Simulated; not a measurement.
Consider this structure.

```
P B
1.0
     4.53800    0.00000    0.00000
     0.00000    4.53800    0.00000
     0.00000    0.00000    4.49262
P B
4 4
Cartesian
  3.4035 1.1345 1.1232
  1.1345 3.4035 1.1232
  1.1345 1.1345 3.3695
  3.4035 3.4035 3.3695
  0.0000 0.0000 0.0000
  2.2690 2.2690 0.0000
  2.2690 0.0000 2.2463
  0.0000 2.2690 2.2463
```

Q: Interpret the file: composition, symmetry and coordination.

A: The structure is one of BP. Strictly the space group is I-4m2 (No. 119, within 0.01 Å). It is a distorted form of a face-centred cubic structure, space group F-43m (No. 216) within 0.25 Å: zinc blende (sphalerite type). The cell has 8 atoms, namely 4 B, 4 P. P is linked to four B in a tetrahedral arrangement at 1.96 Å. The coordination shell of B holds four P in a tetrahedral arrangement at 1.96 Å. The bonds build a three-dimensional framework.

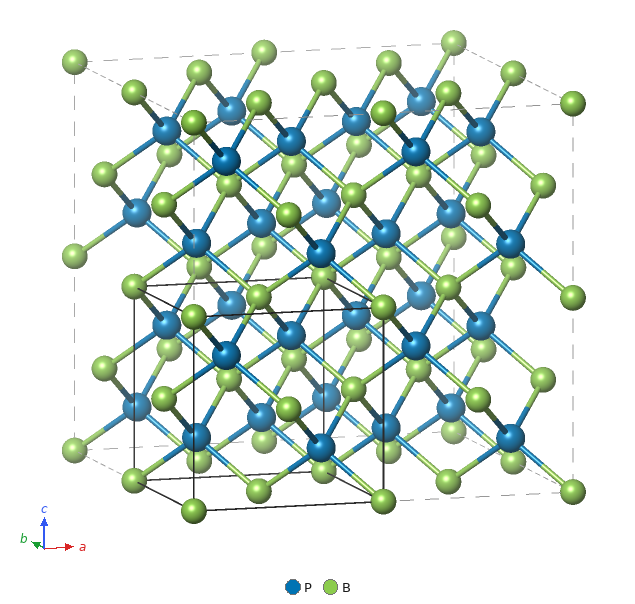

The structure above is drawn in ball-and-stick style and viewed slightly off an axis. The drawn cell (a repeat of the simulation cell) (solid box) is repeated to 2×2×2 cells.

The structure was taken from a structure as deposited in the Crystallography Open Database. The cell was then strained or its atoms displaced on purpose. A calculation with the program used it as input.

Cost: the run behind this (2 atoms in its input) needed 6.6 s of wall time on one thread of Intel Xeon Platinum 8488C (Sapphire Rapids), with a peak memory of 0.43 GiB. Launch command: `dft run input.yaml --threads 1 --pin off --max-ram 3072MiB --backend cpu --events-out ev --progress --plain --runs-dir out`. The host was shared, and the program was a development build.
